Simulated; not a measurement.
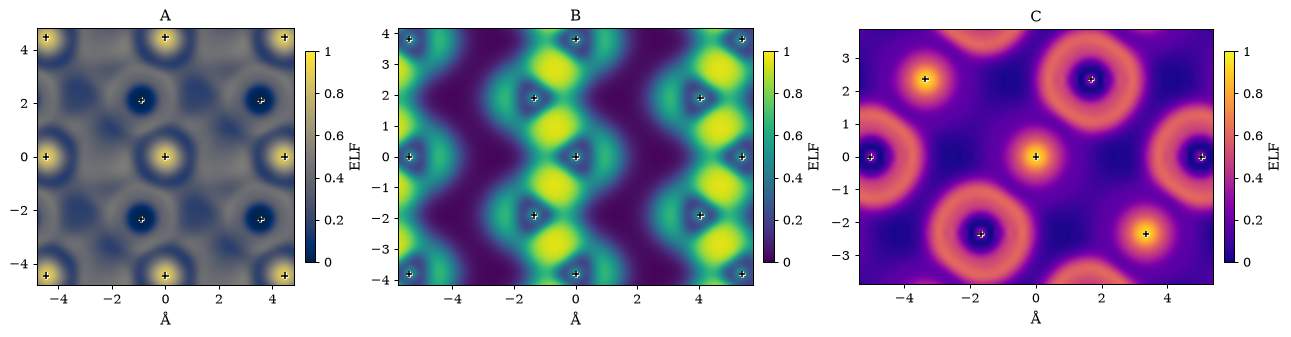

The ELF of 3 systems, each on a plane through atoms (crosses mark nuclei in the plane).

These are results of DFT LDA, scalar-relativistic, plane waves, PAW, not measurements.

System 1: FeGe, the (100) plane of the conventional cell. Space group P2₁3; a generated structure, not necessarily the stable one; changed on purpose from its base cell (volume × 0.85); computed pressure about 14 GPa in this cell; computed without spin polarisation.

```
CELL_PARAMETERS angstrom
4.45169 0.00000 0.00000
0.00000 4.45169 0.00000
0.00000 0.00000 4.45169
ATOMIC_POSITIONS crystal
Fe 0.13731 0.13731 0.13731
Fe 0.36269 0.86269 0.63731
Fe 0.63731 0.36269 0.86269
Fe 0.86269 0.63731 0.36269
Ge 0.83969 0.83969 0.83969
Ge 0.66031 0.16031 0.33969
Ge 0.33969 0.66031 0.16031
Ge 0.16031 0.33969 0.66031
```

System 2: CdTe, the (110) plane of the conventional cell. Space group R-3m; a cell that goes back to a database of computed crystals (as listed there, or changed since), not necessarily the ambient phase; computed pressure about 6 GPa in this cell.

```yaml
crystal:
  lattice:
    - [4.07007, 0.00000, 0.00000]
    - [-2.03503, 3.52478, 0.00000]
    - [0.00000, 0.00000, 10.07374]
  atoms:
    - { symbol: Cd, position: [0.66667, 0.33334, 0.83333] }
    - { symbol: Cd, position: [0.33333, 0.66666, 0.16667] }
    - { symbol: Cd, position: [0.00000, 0.00000, 0.50000] }
    - { symbol: Te, position: [0.66667, 0.33358, 0.33333] }
    - { symbol: Te, position: [0.33309, 0.66642, 0.66667] }
    - { symbol: Te, position: [0.00024, 0.00000, 0.00000] }
```

System 3: Si, the (101) plane of the conventional cell. Space group Fd-3m; a generated structure, not necessarily the stable one.

```
CELL_PARAMETERS angstrom
5.40196 0.00000 0.00000
0.00000 5.40196 0.00000
0.00000 0.00000 5.40196
ATOMIC_POSITIONS crystal
Si 0.50000 0.00000 0.00000
Si 0.00000 0.50000 0.00000
Si 0.00000 0.00000 0.50000
Si 0.50000 0.50000 0.50000
Si 0.75000 0.25000 0.25000
Si 0.25000 0.75000 0.25000
Si 0.25000 0.25000 0.75000
Si 0.75000 0.75000 0.75000
```

> Which map belongs to which system?

Panel A is system 1, FeGe: the plane holds Fe and Ge. Fe–Ge (2.31 Å): the ELF is about 0.40 at the midpoint. Panel B is system 3, Si: the plane holds Si. Si–Si (2.34 Å): the ELF peaks at about 0.95 between the atoms; a shared electron pair. Panel C is system 2, CdTe: the plane holds Cd and Te. Cd–Te (2.89 Å): the ELF is about 0.40 at the midpoint and 0.20 at its lowest between the atoms.

Wall times: LDA relaxation (8 atoms), 57 s on 4 threads of Intel Xeon Platinum 8488C (Sapphire Rapids); LDA cell relaxation (2 runs, 2 to 6 atoms), 2.3 s to 3 min each on 4 to 5 threads of AMD EPYC 7R43 (Zen 3). Launch command of the longest: `dft run input.yaml --threads 5 --pin off --max-ram 15360MiB --backend cpu --events-out ev --progress --plain --runs-dir out`. This isn't a like-for-like benchmark. The hosts were shared with other jobs. The program was a development build.
